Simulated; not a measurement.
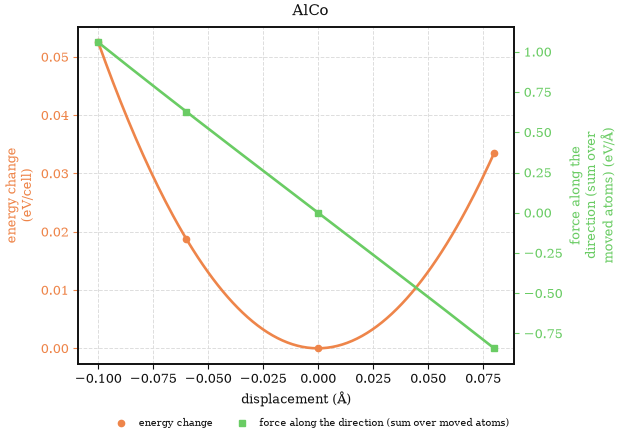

Calculation: one atom of a crystal moved along a line, all else fixed, by plane-wave density functional theory with PAW datasets, free energies less that of the undisturbed cell; scalar-relativistic. Level: PBEsol, no spin polarisation.

wave cutoff 420 eV; k mesh 16×16×16; occupations Gaussian; smearing width 0.15 eV; k shift (0, 0, 0) (mesh steps); start relaxed; moved atom 1; direction (0.5774, −0.5774, −0.5774) (Cartesian unit vector).

The given structure:
```yaml
crystal:
  lattice:
    - [-2.82259, 2.82259, 2.82259]
    - [2.82259, -2.82259, 2.82259]
    - [2.82259, 2.82259, -2.82259]
  atoms:
    - { symbol: Al, position: [0.00000, 0.50000, 0.50000] }
    - { symbol: Al, position: [0.50000, 0.00000, 0.50000] }
    - { symbol: Al, position: [0.50000, 0.50000, 0.00000] }
    - { symbol: Al, position: [0.00000, 0.00000, 0.00000] }
    - { symbol: Co, position: [0.50000, 0.50000, 0.50000] }
    - { symbol: Co, position: [0.00000, 0.00000, 0.50000] }
    - { symbol: Co, position: [0.00000, 0.50000, 0.00000] }
    - { symbol: Co, position: [0.50000, 0.00000, 0.00000] }
```

**Figure.** Energy change and force along the direction (sum over moved atoms) against displacement for AlCo, space group Pm-3m (No. 221).

The energy rises on both sides of the starting structure, which is therefore the lowest of these points. The energy change is 0.0525 eV/cell at displacement −0.10 Å and 0.0335 eV/cell at 0.08 Å; the lowest computed point is at displacement 0.00 Å (0.0000 eV/cell). The force along the direction (sum over moved atoms) falls from 1.06 eV/Å at displacement −0.10 Å to −0.84 eV/Å at 0.08 Å, and changes sign near 0.00 Å.

Limits of the calculation: no spin polarisation, a magnetic state may lie lower.

Run times: 4 of the runs behind this (PBEsol single point; inputs of 8 atoms) took 22 to 92 s of wall time each, on one thread of Intel Xeon 6975P-C (Granite Rapids). Launch command: `dft run input.yaml --threads 1 --pin off --max-ram 2560MiB --backend cpu --events-out ev --progress --plain --runs-dir out`. The hosts were shared, and the program was a development build.
